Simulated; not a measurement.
## Ge$_{16}$SiH$_{4}$Cl$_{4}$: single-point calculation (part 2 of 2)

Ge$_{16}$SiH$_{4}$Cl$_{4}$ (slab, 25 atoms in the cell); DFT PBE+D3(BJ), scalar-relativistic, plane waves, PAW, no spin polarisation; cutoff 420 eV, 3×3×1 k-mesh, Gaussian smearing of 0.1 eV. The structure derives from an entry of the Crystallography Open Database. It belongs to a series of runs on one base structure; here: the whole at its places in the relaxed adsorbed structure.

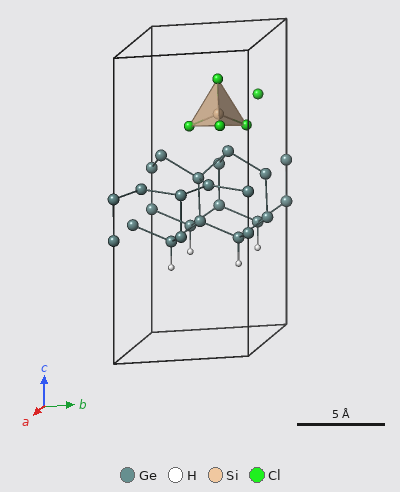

The structure as given in the input (polyhedral view of the cell of the calculation, with the vacuum cut short, seen slightly off an axis; polyhedra are completed across the faces of the cell). An atom can appear more than once, as a periodic image.

Log, continued
```
--- Forces (eV/Å), atoms counted from 1 ---
  atom   1  Ge     0.00400647     0.00072936     0.06544525
  atom   2  Ge     0.00651874     0.00159872     0.04537557
  atom   3  Ge    -0.04910361    -0.03289703     0.04563768
  atom   4  Ge    -0.06769842    -0.03425817     0.04631546
  atom   5  Ge     0.09923604     0.06689437     0.03097514
  atom   6  Ge     0.12621116     0.05959336     0.10542821
  atom   7  Ge    -0.06050460    -0.03365888    -0.15269303
  atom   8  Ge    -0.05538712    -0.04577138    -0.19215230
  atom   9  Ge    -0.00087339    -0.00105662     0.00070798
  atom  10  Ge     0.00033814     0.00240505     0.00544037
  atom  11  Ge     0.00164288     0.00498324    -0.00328451
  atom  12  Ge     0.00118968    -0.00344378    -0.00021506
  atom  13  Ge    -0.00275353    -0.00190032     0.00383365
  atom  14  Ge    -0.00106714    -0.00009741    -0.00019443
  atom  15  Ge    -0.00083101     0.00481931     0.00238690
  atom  16  Ge     0.00341813    -0.00011177    -0.00401531
  atom  17  H      0.00006962    -0.00063253    -0.00033155
  atom  18  H      0.00086541     0.00127756     0.00049541
  atom  19  H     -0.00058804     0.00001772    -0.00048303
  atom  20  H      0.00017101    -0.00028734    -0.00011075
  atom  21  Si     0.00438810     0.00459865     0.00360740
  atom  22  Cl     0.00130074     0.00329051    -0.00004319
  atom  23  Cl     0.00367891    -0.00032304    -0.00584839
  atom  24  Cl    -0.00417779    -0.00326879     0.00261395
  atom  25  Cl    -0.01006704     0.00748278     0.00107150
  max |Σ_I F_I| component: 3.71e-5 eV/Å
--- Band table (eV; the first three rows and the last of 5) ---
  k-point 0: bands = ["-25.3985", "-25.3708", "-25.3335", "-25.3254", "-25.3063", "-25.2995", "-25.2355", "-25.2169", "-25.2147", "-25.1973", "-25.0593", "-25.0531", "-25.0420", "-25.0409", "-25.0170", "-25.0120", "-25.0101", "-25.0066", "-24.9951", "-24.9861", "-24.9855", "-24.9629", "-24.9598", "-24.9578", "-24.9470", "-24.9435", "-24.9412", "-24.9122", "-24.9108", "-24.9075", "-24.8872", "-24.8589", "-24.8535", "-24.8521", "-24.8515", "-24.8447", "-24.8395", "-24.8351", "-24.8213", "-24.8196",
      "-24.8156", "-24.8138", "-24.8120", "-24.8039", "-24.8025", "-24.8009", "-24.7936", "-24.7930", "-24.7891", "-24.7853", "-24.7786", "-24.7764", "-24.7671", "-24.7590", "-24.7580", "-24.7425", "-24.7353", "-24.7341", "-24.7273", "-24.7174", "-24.7032", "-24.6884", "-24.6851", "-24.6795", "-24.6664", "-24.6625", "-24.6553", "-24.6368", "-24.6363", "-24.6165", "-24.4114", "-24.4097", "-24.3924", "-24.3847", "-24.3768", "-24.3612", "-24.3542", "-24.3509", "-24.3364", "-24.3272",
      "-18.6210", "-17.4885", "-17.4585", "-17.4307", "-12.4453", "-11.2686", "-10.5464", "-10.4848", "-10.4033", "-10.0547", "-9.7513", "-9.6605", "-9.4624", "-8.4815", "-8.2883", "-8.2654", "-7.7433", "-7.5469", "-7.5233", "-7.3415", "-7.3272", "-7.2510", "-6.8702", "-5.4445", "-5.4307", "-5.2636", "-5.1538", "-5.1288", "-4.6106", "-4.4645", "-4.4524", "-4.3925", "-4.3738", "-4.3673", "-4.0864", "-3.2225", "-2.9399", "-2.9008", "-2.8861", "-2.8239",
      "-2.6869", "-1.9094", "-1.8725", "-1.8465", "-1.7619", "-1.2952", "-1.2021", "-1.0913", "-0.6793", "-0.5941", "-0.4181", "-0.3878", "0.3142", "0.4473", "0.5645", "0.8548", "1.0048", "1.1168", "1.3624", "1.3837", "1.7257", "2.1501", "2.1963", "2.2875", "2.8494", "2.9658", "2.9897", "3.1026", "3.1436", "3.2645", "3.3707", "3.5167", "3.5446", "3.7000", "3.7369", "3.8900"]
  k-point 1: bands = ["-25.3984", "-25.3707", "-25.3336", "-25.3254", "-25.3063", "-25.2995", "-25.2377", "-25.2271", "-25.2050", "-25.1941", "-25.0651", "-25.0628", "-25.0443", "-25.0416", "-25.0233", "-25.0198", "-25.0063", "-25.0055", "-24.9932", "-24.9919", "-24.9687", "-24.9620", "-24.9465", "-24.9422", "-24.9401", "-24.9292", "-24.9267", "-24.9211", "-24.9065", "-24.9058", "-24.8864", "-24.8714", "-24.8649", "-24.8625", "-24.8525", "-24.8504", "-24.8398", "-24.8387", "-24.8265", "-24.8260",
      "-24.8201", "-24.8182", "-24.8125", "-24.8084", "-24.8021", "-24.7990", "-24.7966", "-24.7913", "-24.7897", "-24.7851", "-24.7825", "-24.7748", "-24.7686", "-24.7602", "-24.7482", "-24.7416", "-24.7326", "-24.7298", "-24.7197", "-24.7156", "-24.7030", "-24.6884", "-24.6842", "-24.6808", "-24.6701", "-24.6630", "-24.6553", "-24.6372", "-24.6339", "-24.6152", "-24.4114", "-24.4083", "-24.3925", "-24.3890", "-24.3766", "-24.3597", "-24.3559", "-24.3503", "-24.3337", "-24.3276",
      "-18.6197", "-17.4911", "-17.4580", "-17.4311", "-12.1547", "-11.3351", "-10.9888", "-10.5994", "-10.5314", "-10.1658", "-10.0406", "-9.5654", "-9.5411", "-8.4149", "-8.3300", "-7.6277", "-7.3847", "-7.3403", "-7.3257", "-7.2444", "-7.1927", "-6.8717", "-6.2828", "-5.4445", "-5.4167", "-5.2605", "-5.1817", "-5.1606", "-4.7748", "-4.4863", "-4.4414", "-4.3955", "-4.3740", "-4.3177", "-4.3049", "-3.7032", "-3.6305", "-3.1376", "-3.1251", "-2.9561",
      "-2.9075", "-2.7939", "-2.6282", "-2.4859", "-2.3448", "-1.7760", "-1.6291", "-1.1828", "-1.0859", "-0.8643", "-0.2377", "0.1276", "1.0145", "1.2817", "1.2988", "1.5567", "1.7491", "1.8760", "2.0761", "2.2705", "2.4109", "2.5627", "2.6528", "2.8517", "3.0052", "3.1236", "3.1810", "3.2597", "3.3927", "3.5625", "3.6330", "3.6961", "3.8912", "3.9144", "4.0298", "4.1253"]
  k-point 2: bands = ["-25.3984", "-25.3707", "-25.3335", "-25.3254", "-25.3063", "-25.2995", "-25.2357", "-25.2171", "-25.2149", "-25.1976", "-25.0670", "-25.0533", "-25.0516", "-25.0454", "-25.0181", "-25.0163", "-25.0146", "-25.0075", "-24.9917", "-24.9835", "-24.9747", "-24.9657", "-24.9460", "-24.9403", "-24.9322", "-24.9306", "-24.9280", "-24.9180", "-24.9086", "-24.9080", "-24.8898", "-24.8711", "-24.8600", "-24.8592", "-24.8504", "-24.8493", "-24.8451", "-24.8386", "-24.8317", "-24.8230",
      "-24.8194", "-24.8133", "-24.8120", "-24.8116", "-24.8106", "-24.7975", "-24.7934", "-24.7928", "-24.7885", "-24.7844", "-24.7796", "-24.7775", "-24.7706", "-24.7530", "-24.7528", "-24.7341", "-24.7335", "-24.7296", "-24.7273", "-24.7121", "-24.7030", "-24.6888", "-24.6850", "-24.6811", "-24.6673", "-24.6639", "-24.6564", "-24.6377", "-24.6364", "-24.6165", "-24.4111", "-24.4095", "-24.3922", "-24.3844", "-24.3766", "-24.3611", "-24.3542", "-24.3508", "-24.3363", "-24.3271",
      "-18.6198", "-17.4886", "-17.4600", "-17.4313", "-12.1619", "-11.3069", "-10.9447", "-10.6694", "-10.5597", "-10.1718", "-10.0382", "-9.6633", "-9.4531", "-8.2587", "-8.2258", "-7.7618", "-7.3884", "-7.3597", "-7.3487", "-7.3067", "-7.1112", "-6.9843", "-6.2254", "-5.4666", "-5.4123", "-5.2684", "-5.1938", "-5.1388", "-4.7853", "-4.4762", "-4.4252", "-4.4103", "-4.3918", "-4.3545", "-4.1960", "-3.9024", "-3.5339", "-3.3394", "-3.2137", "-2.9823",
      "-2.9040", "-2.5597", "-2.5345", "-2.4973", "-2.2601", "-1.7796", "-1.4810", "-1.2898", "-1.0784", "-0.8179", "-0.0985", "0.1140", "1.1123", "1.2395", "1.3022", "1.4691", "1.6370", "1.8623", "2.0450", "2.1643", "2.3701", "2.4701", "2.8790", "2.9139", "3.0450", "3.1066", "3.1879", "3.2508", "3.3787", "3.5343", "3.5469", "3.6523", "3.7436", "3.8046", "4.0110", "4.1677"]
  k-point 4: bands = ["-25.3984", "-25.3707", "-25.3336", "-25.3254", "-25.3063", "-25.2995", "-25.2377", "-25.2272", "-25.2050", "-25.1941", "-25.0649", "-25.0629", "-25.0447", "-25.0412", "-25.0226", "-25.0207", "-25.0071", "-25.0045", "-24.9933", "-24.9918", "-24.9684", "-24.9626", "-24.9464", "-24.9426", "-24.9394", "-24.9296", "-24.9266", "-24.9208", "-24.9066", "-24.9060", "-24.8864", "-24.8714", "-24.8648", "-24.8625", "-24.8525", "-24.8504", "-24.8397", "-24.8386", "-24.8265", "-24.8260",
      "-24.8199", "-24.8183", "-24.8128", "-24.8084", "-24.8025", "-24.7986", "-24.7966", "-24.7916", "-24.7895", "-24.7853", "-24.7822", "-24.7746", "-24.7684", "-24.7603", "-24.7483", "-24.7416", "-24.7326", "-24.7297", "-24.7192", "-24.7161", "-24.7029", "-24.6884", "-24.6842", "-24.6808", "-24.6701", "-24.6630", "-24.6554", "-24.6372", "-24.6339", "-24.6152", "-24.4114", "-24.4083", "-24.3925", "-24.3890", "-24.3766", "-24.3597", "-24.3559", "-24.3502", "-24.3337", "-24.3276",
      "-18.6197", "-17.4910", "-17.4583", "-17.4309", "-12.1547", "-11.3349", "-10.9891", "-10.6005", "-10.5312", "-10.1691", "-10.0380", "-9.5664", "-9.5397", "-8.4130", "-8.3256", "-7.6373", "-7.3882", "-7.3439", "-7.3160", "-7.2423", "-7.1888", "-6.8742", "-6.2770", "-5.4469", "-5.4303", "-5.2601", "-5.1910", "-5.1477", "-4.7771", "-4.4712", "-4.4425", "-4.4049", "-4.3812", "-4.3105", "-4.2977", "-3.7047", "-3.6305", "-3.1415", "-3.1310", "-2.9620",
      "-2.9017", "-2.7862", "-2.6241", "-2.4871", "-2.3470", "-1.7755", "-1.6381", "-1.1859", "-1.0895", "-0.8664", "-0.2304", "0.1341", "0.9929", "1.2916", "1.3067", "1.5690", "1.7902", "1.8226", "2.0839", "2.2549", "2.4333", "2.5592", "2.6485", "2.8935", "3.0332", "3.0788", "3.1625", "3.3080", "3.3998", "3.5504", "3.6187", "3.6612", "3.8951", "3.9217", "4.0358", "4.1191"]
```

Results in brief

```tsv
quantity	value
outcome	converged
electrons treated	260
free energy	−73742.8489 eV
work function, top face	4.32 eV
work function, bottom face	4.48 eV
Fermi energy	−0.512 eV
gap on the k-point mesh	0.18 eV
work function (upper face)	4.32 eV
largest force (length of the vector)	0.205 eV/Å
hardware	4 threads of Arm Neoverse N1, 54 GiB of memory available, shared host
wall time	70 s (CPU time 4.6 min)
peak memory	4 GiB
```
